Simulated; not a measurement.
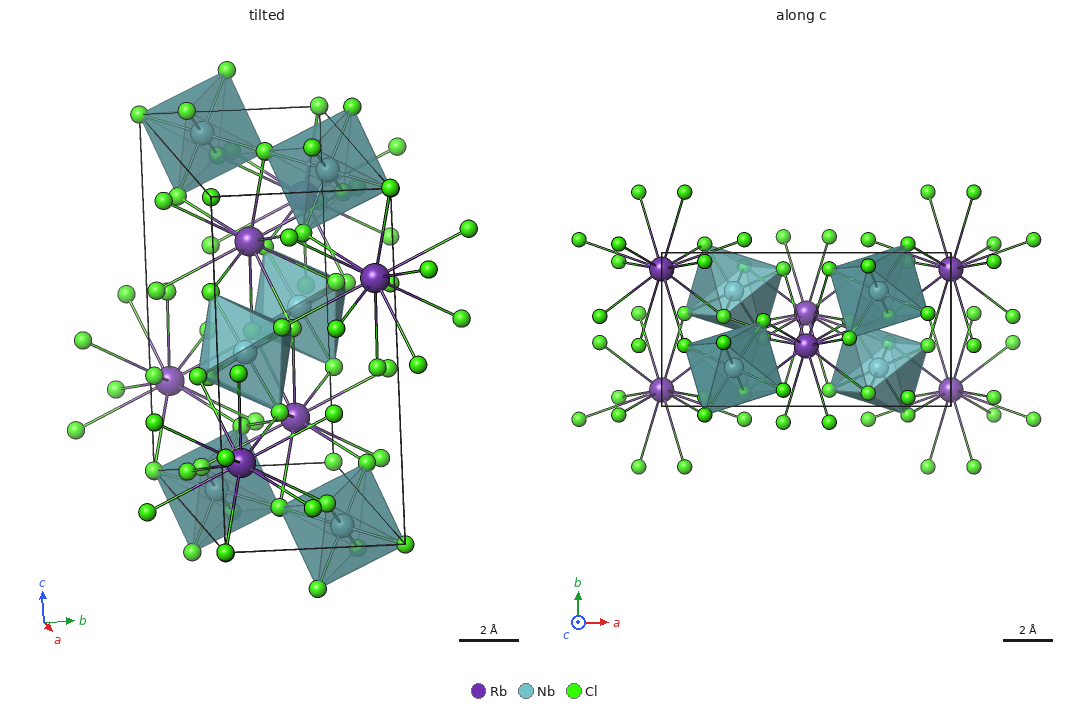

Structure drawing (polyhedral), viewed slightly off an axis and along the c axis. The wireframe shows the conventional unit cell. Some neighbours outside the box are added.

Cell parameters: a = 12.09 Å, b = 6.28 Å, c = 12.21 Å, α = 90.00°, β = 101.71°, γ = 90.00°.

A stick is drawn for Cl–Nb up to 3.00 Å, Cl–Rb up to 4.19 Å (cut-off distances).

The composition is RbNbCl₆.

Question: Identify the Bravais lattice.

Answer: Base-centred monoclinic.

Question: What does the coordination shell of Nb look like?

Answer: Each Nb has six Cl in an octahedral arrangement at about 2.4 Å.

Question: Give the coordination environment of Rb.

Answer: Each Rb has twelve Cl in an anticuboctahedral arrangement at about 3.6 Å.

Question: What kind of network do the bonds form?

Answer: With all bonds counted the structure is a three-dimensional framework. Leaving out the bonds to Rb, what remains is separate NbCl6 groups.

Origin of the cell: a structure listed in the Materials Project. Earlier steps of the study may have refined or changed the cell and positions. A calculation with the program used it as input.

The run behind this (16 atoms in its input) took 43 s of wall time on one thread of Intel Xeon Platinum 8488C (Sapphire Rapids). Launch command: `dft run input.yaml --threads 1 --pin off --max-ram 2560MiB --backend cpu --events-out ev --progress --plain --runs-dir out`. The host was shared, and the program was a development build.
